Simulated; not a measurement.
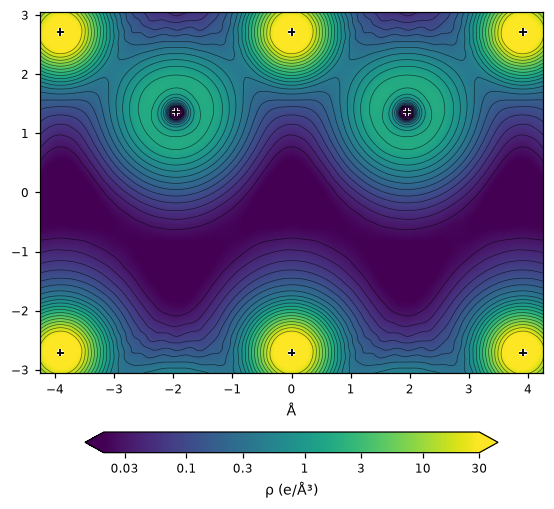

The valence charge density (pseudo) on a plane through atoms (crosses mark nuclei in the plane).

Theory: DFT, LDA, PAW with the program's default frozen-core files, scalar-relativistic.

Candidates:
A. CuCl, a = 3.91 Å, b = 3.91 Å, c = 5.42 Å, α = 90.00°, β = 90.00°, γ = 90.00°. Space group I-4m2; changed on purpose from its base cell (equal xx and yy strain of +2 %, PAW files); computed pressure about −8 GPa in this cell; computed without spin polarisation.
B. Si2W, a = 3.21 Å, b = 3.21 Å, c = 7.88 Å, α = 90.00°, β = 90.00°, γ = 90.00°. Space group I4/mmm; not relaxed (largest force 0.3 eV/Å); computed pressure about −7 GPa in this cell.

### Which candidate gave the map?

Candidate A: CuCl on the (100) plane of the conventional cell, which holds Cu and Cl. Cu–Cl (2.38 Å): ρ at the midpoint is about 0.43 e/Å³.

Run times: of two timed runs behind this (inputs of 2 to 3 atoms), the shorter took 11 s of wall time and the longer 46 s, on one thread of Arm Neoverse V2. The hosts were shared, so the times are rough. The program was a development build.
